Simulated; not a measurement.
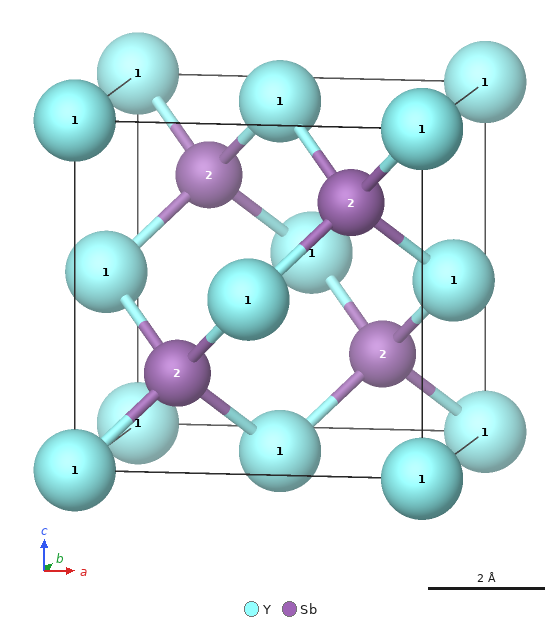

The starting point is a symmetric starting cell of YSb (made from another compound by putting Sb in place of N). Style: ball-and-stick. Shown: the conventional cell (4 times the calculation's cell), slightly off an axis. Lengths and directions refer to the drawn axes.

These are results of an electronic-structure code, DFT PBE, scalar-relativistic, plane waves, PAW, not measurements. (plane-wave cutoff 420 eV; k-point mesh 10 × 10 × 10; occupations gaussian; smearing width 0.02 eV; no spin polarisation)

The variant: All lengths are scaled by −3.0 % (volume −8.9 %), the atoms keeping their fractional coordinates. No relaxation follows. The starting cell wasn't computed here and needn't be at equilibrium, so pressure and forces aren't due to the change alone.

> What does the calculation give for the changed structure?

Near-neighbour distances before and after: Sb–Y 2.652 → 2.571 Å. The space group stays F-43m (No. 216). The pressure is 42.9 GPa (not all of it need come from the change, since the unchanged cell can be under pressure at this level too). All forces vanish by symmetry.

Drawn alike, the variant:

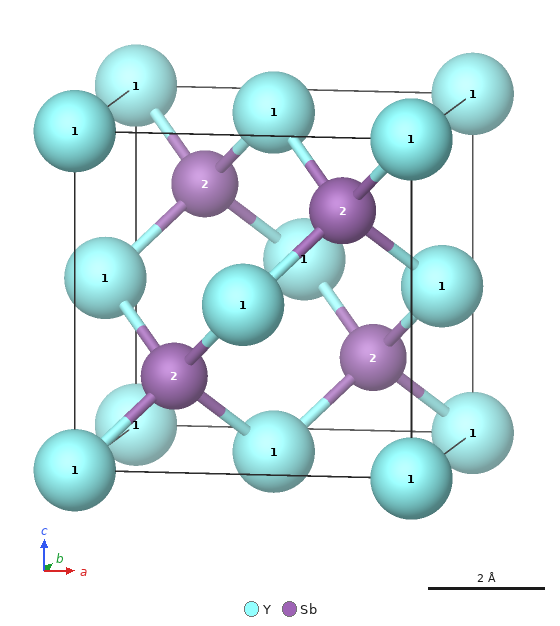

The PBE single point behind this (2 atoms in its input) needed 5.8 s of wall time on one thread (processor not recorded). Launch command: `dft run input.yaml --threads 1 --pin off --max-ram 1331MiB --backend cpu --events-out ev --progress --plain --runs-dir out`. The program was a development build.
